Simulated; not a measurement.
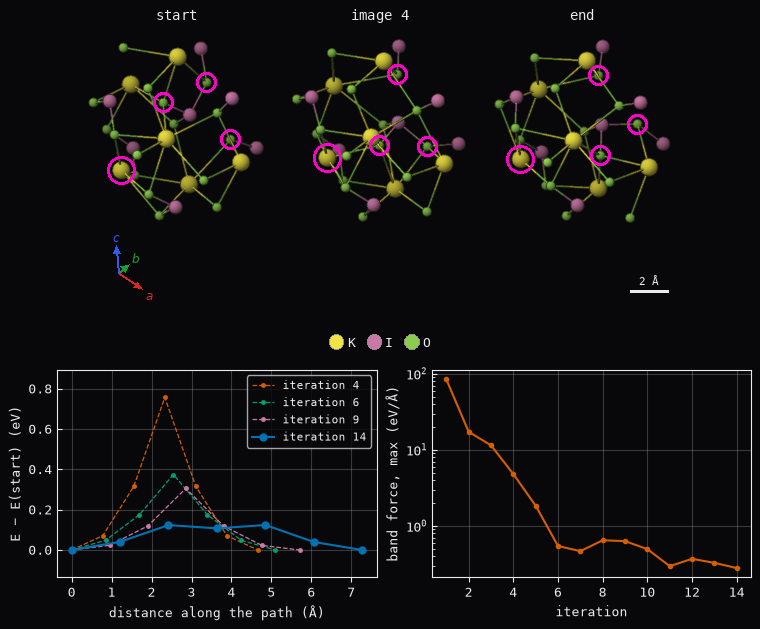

A nudged-elastic-band calculation for a defect cell of composition K$_{4}$I$_{4}$O$_{11}$ (cell charge +2) with an O vacancy (19 atoms in the cell). Images are numbered from 0 (start) to 6 (end). The plot follows the band through its iterations. Style: ball-and-stick. Shown: the atoms within 5.2 Å of the middle of the path, slightly off an axis. The atoms that move most are ringed. Bonds to atoms that aren't drawn are left out.

These are results of DFT PBE, scalar-relativistic, plane waves, PAW, not measurements.

Input file:
```yaml
crystal:
  lattice:
    - [-6.2974412406, -3.6358293954, 2.77248916]
    - [6.2974412406, -3.6358293954, 2.77248916]
    - [0.0, 7.271658791, 2.7724891599]
  atoms:
    - { symbol: K, position: [0.4979813142, 0.5038244254, 0.5037452275] }
    - { symbol: K, position: [0.9809239592, 1.0179047594, 0.4907551935] }
    - { symbol: K, position: [0.9809224191, 0.4908558475, 1.0179667769] }
    - { symbol: K, position: [0.5325560607, 0.9786964887, 0.9786235793] }
    - { symbol: I, position: [0.0231346302, -0.0128249776, -0.0126227393] }
    - { symbol: I, position: [0.4745315884, 0.4819073083, -0.0048893166] }
    - { symbol: I, position: [0.4746421829, -0.0049856392, 0.4817251183] }
    - { symbol: I, position: [0.0190562, 0.5669699002, 0.5669190822] }
    - { symbol: O, position: [0.5396826381, 0.8687382343, 0.2885104742] }
    - { symbol: O, position: [0.5397832587, 0.2888095694, 0.8689933648] }
    - { symbol: O, position: [0.1156669149, 0.8187523769, 0.8189087294] }
    - { symbol: O, position: [0.2892437593, 0.3406034502, 0.0623026944] }
    - { symbol: O, position: [0.8449007945, 0.8028204093, 0.0220928408] }
    - { symbol: O, position: [0.8438786594, 0.3798648064, 0.6006722548] }
    - { symbol: O, position: [0.312464674, 0.7774988296, 0.5003427447] }
    - { symbol: O, position: [0.2894856068, 0.0625114372, 0.3407014851] }
    - { symbol: O, position: [0.8437247868, 0.600645479, 0.3798652253] }
    - { symbol: O, position: [0.8451857716, 0.0220895905, 0.8029620551] }
    - { symbol: O, position: [0.3124952939, 0.5004068282, 0.7774253321] }
total_charge: 2
basis:
  ecutwfc: 420
kpoints:
  mp_grid: { grid: [3, 3, 3] }
hamiltonian:
  xc: pbe
scf:
  occupations: { method: gaussian, width: 0.05 }
output:
  forces: true
neb:
  images: 5
  f_tol: 0.05
  max_iterations: 60
  order_check: false
  final_atoms:
    - { symbol: K, position: [0.5180506127, 0.4904853599, 0.4805384721] }
    - { symbol: K, position: [0.9907817079, 1.0180674746, 0.4807093422] }
    - { symbol: K, position: [1.0042337985, 0.5041021098, 0.9980129212] }
    - { symbol: K, position: [0.4784562614, 0.9785084934, 1.0329411039] }
    - { symbol: I, position: [-0.0182119452, -0.0050260465, -0.0254047291] }
    - { symbol: I, position: [0.4950180556, 0.481804372, -0.0254170881] }
    - { symbol: I, position: [0.4871909094, -0.0128439527, 0.5233905103] }
    - { symbol: I, position: [0.0669458369, 0.5669680653, 0.5189677312] }
    - { symbol: O, position: [0.5214561836, 0.8022979274, 0.345204123] }
    - { symbol: O, position: [0.5628410276, 0.3410596059, 0.7895981211] }
    - { symbol: O, position: [0.0001417102, 0.7773742665, 0.8122499206] }
    - { symbol: O, position: [0.3687558239, 0.2884502351, 0.0395064832] }
    - { symbol: O, position: [0.7883929874, 0.8687926093, 0.0395190367] }
    - { symbol: O, position: [1.1010240339, 0.3803319084, 0.3436825804] }
    - { symbol: O, position: [0.318869224, 0.8192923833, 0.6162290432] }
    - { symbol: O, position: [0.3027110795, 0.021859968, 0.3452665243] }
    - { symbol: O, position: [0.8799811319, 0.6007827472, 0.3437511204] }
    - { symbol: O, position: [0.8410305006, 0.0626616715, 0.7894677623] }
    - { symbol: O, position: [0.2774201839, 0.5000309239, 0.8120475336] }
```

Run as
```bash
dft run input.yaml --threads 4 --pin off --max-ram 9216MiB --backend cpu --events-out ev --progress --plain --runs-dir out
```

Judge this run.

The result isn't final. The run hit its time limit after 14 iterations, unconverged. The largest component of the band force went from 84 to 0.28 eV/Å. The barrier read from it is provisional: over the last two iterations the highest image moved from 0.195 eV to 0.124 eV. The first iteration put the highest image at 19.576 eV. The barrier is about 0.124 eV in both directions, with image 4 at the top; the ends have the same energy. The profile has 2 maxima (images 2, 4) with a dip at image 3 (+0.107 eV), which on an unconverged band is provisional.

Limits of the set-up: the periodic images lie only 7.8 Å apart, so the values are limited by the cell's size; the cell is charged, on a uniform background, and energies carry no finite-size correction.

Timing: the PBE path search behind this (19 atoms in its input) was stopped at its time limit after 21 min of wall time on 4 threads of Intel Xeon Platinum 8488C (Sapphire Rapids), with a peak memory of 3 GiB. The host was shared, so the time is rough. The program was a development build.
